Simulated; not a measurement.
## Electronic structure of TiO2 in real space

```cif
data_structure
_symmetry_space_group_name_H-M 'P 1'
_symmetry_Int_Tables_number 1
_cell_length_a 8.6978
_cell_length_b 8.6978
_cell_length_c 3.7618
_cell_angle_alpha 90.000
_cell_angle_beta 90.000
_cell_angle_gamma 90.000
_cell_volume 284.58
loop_
_atom_site_label
_atom_site_type_symbol
_atom_site_fract_x
_atom_site_fract_y
_atom_site_fract_z
_atom_site_occupancy
Ti1 Ti 0.00130 0.70886 0.00000 1
Ti2 Ti 0.50130 0.20886 0.50000 1
Ti3 Ti 0.20886 0.49870 0.50000 1
Ti4 Ti 0.70886 0.99870 0.00000 1
Ti5 Ti 0.79114 0.50130 0.50000 1
Ti6 Ti 0.29114 0.00130 0.00000 1
Ti7 Ti 0.49870 0.79114 0.50000 1
Ti8 Ti 0.99870 0.29114 0.00000 1
O1 O 0.15119 0.50052 0.00000 1
O2 O 0.65119 0.00052 0.50000 1
O3 O 0.34021 0.33947 0.50000 1
O4 O 0.84021 0.83947 0.00000 1
O5 O 0.00052 0.34881 0.50000 1
O6 O 0.50052 0.84881 0.00000 1
O7 O 0.16053 0.84021 0.00000 1
O8 O 0.66053 0.34021 0.50000 1
O9 O 0.33947 0.65979 0.50000 1
O10 O 0.83947 0.15979 0.00000 1
O11 O 0.99948 0.65119 0.50000 1
O12 O 0.49948 0.15119 0.00000 1
O13 O 0.65979 0.66053 0.50000 1
O14 O 0.15979 0.16053 0.00000 1
O15 O 0.34881 0.99948 0.50000 1
O16 O 0.84881 0.49948 0.00000 1
```

Space group I4/m; a cell that goes back to a database of computed crystals (as listed there, or changed since), not necessarily the ambient phase; computed without spin polarisation.

Theory: DFT r2SCAN, scalar-relativistic, plane waves, PAW.

Core electrons are frozen (PAW), and the valence fields are smoothed inside the atomic spheres.

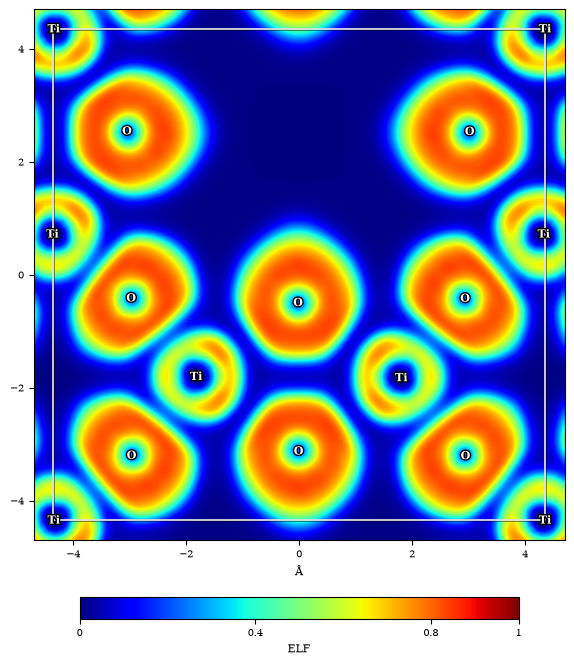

Figure 1. ELF on the (001) plane of the conventional cell.

**What do the fields say about this system?**

Atoms in the plane: Ti and O. Ti–O (1.80 Å): the ELF peaks at about 0.80 in the valence shell of O, 0.5 Å from its nucleus, and is about 0.25 at the midpoint (no shared electron pair shows on this line). The features right at Ti lie inside the PAW spheres, where the map follows smoothed inner orbitals and isn't to be read closely.

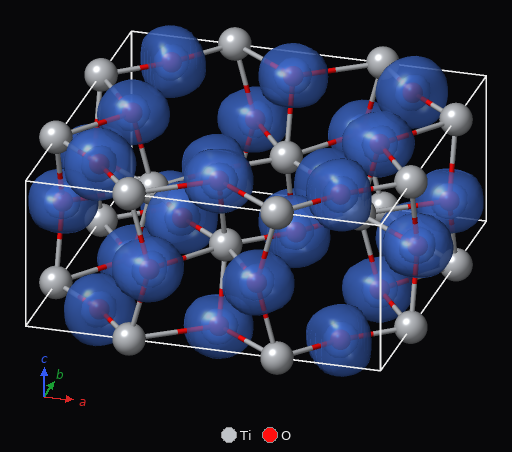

Figure 2. Isosurface of the electron localisation function at 0.75 (blue), seen at an oblique angle. Only the valence region is drawn (cores and ρ < 0.01 e/Å³ removed). Sticks mark near contacts.

**Identify the bonds, lone pairs and shells in this picture.**

The surface consists of 16 regions wrapped around O (the valence shell of each), counted in one cell of 24 atoms. Regions shared between cells count once. Profiles from the grid: Ti–O (1.95 Å): the ELF peaks at about 0.80 in the valence shell of O, 0.6 Å from its nucleus, and is about 0.20 at the midpoint; no shared electron pair shows on this line.

**Does the calculation give a band gap?**

It is gapped, with a Kohn–Sham gap of 2.1 eV on the k-point mesh (the band edges may lie off the mesh, which would make the gap smaller).

Cost: the r2SCAN single point behind this (12 atoms in its input) took 3.9 min on 2 threads of Arm Neoverse V1, with a peak memory of 2.2 GiB. The command was `dft run input.yaml --threads 2 --pin off --max-ram 5120MiB --backend cpu --events-out ev --progress --plain --runs-dir out`. The host was shared, so the time is rough. The program was a development build.
